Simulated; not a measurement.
System: GePt.

Space group Pnma; the calculation finds a residual pressure of about 8 GPa at this fixed cell.

The calculation's input:

```
crystal:
  lattice:
    - [5.719, 0.0, 0.0]
    - [0.0, 3.697, 0.0]
    - [0.0, 0.0, 6.084]
  atoms:
    - { symbol: Ge, position: [0.185, 0.25, 0.59] }
    - { symbol: Ge, position: [0.315, 0.75, 0.09] }
    - { symbol: Ge, position: [0.685, 0.25, 0.91] }
    - { symbol: Ge, position: [0.815, 0.75, 0.41] }
    - { symbol: Pt, position: [0.9995, 0.25, 0.1908] }
    - { symbol: Pt, position: [0.5005, 0.75, 0.6908] }
    - { symbol: Pt, position: [0.4995, 0.25, 0.3092] }
    - { symbol: Pt, position: [0.0005, 0.75, 0.8092] }
basis:
  ecutwfc: 500
  fft_grid_basis: typed
kpoints:
  mp_grid: { grid: [6, 10, 6] }
hamiltonian:
  xc: pbe
  pseudopotentials: { kind: paw }
scf:
  occupations: { method: gaussian, width: 0.05 }
output:
  forces: true
  stress: true
  eigenvalues: true
  bader: true
  write_density: true
  volumetric_format: npy
  elf: true
```

Launched as:

```sh
dft run input.yaml --threads 2 --pin off --max-ram 4096MiB --backend cpu --events-out ev --progress --plain --runs-dir out
```

The picture shows the conventional cell (a = 5.72 Å, b = 3.70 Å, c = 6.08 Å, α = 90.00°, β = 90.00°, γ = 90.00°).

Method: DFT PBE, scalar-relativistic, plane waves, PAW.

Q: What will a map of ρ − Σ ρ(atoms) show?

A: Ge–Pt (2.48 Å): Δρ is +0.09 e/Å³ at the midpoint, where it peaks: a build-up of bond charge.
Pt–Pt (2.95 Å): Δρ is +0.03 e/Å³ at the midpoint.
Ge–Ge (3.02 Å): Δρ is +0.014 e/Å³ at the midpoint.
Over the whole cell, outside the masked cores, the largest gain, 0.09 e/Å³, lies 1.2 Å from a germanium nucleus and 1.3 Å from a platinum one, and the largest loss lies at the edge of the masked core of Pt.
In all about 0.25 e an atom is rearranged against the free atoms.
Bader charges: Ge +0.63 and Pt −0.63 e. Among metals such charges hang on how the charge between the atoms is shared out.

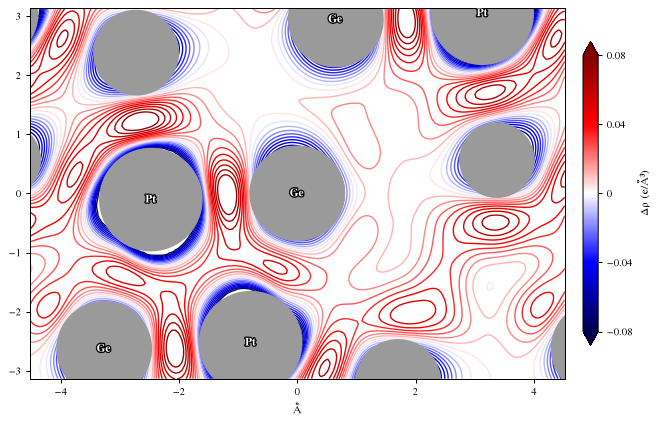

Computed deformation density: a map on the (111) plane of the conventional cell, with grey discs over the atomic cores.

Cores are masked to 0.8 Å (Ge) and 0.9 Å (Pt).

The plotted fields are those of the smooth pseudo-waves, so they aren't physical inside the PAW spheres.

The run took 2.4 min on 2 threads of Arm Neoverse N1, on a shared host, peak memory 1 GiB.
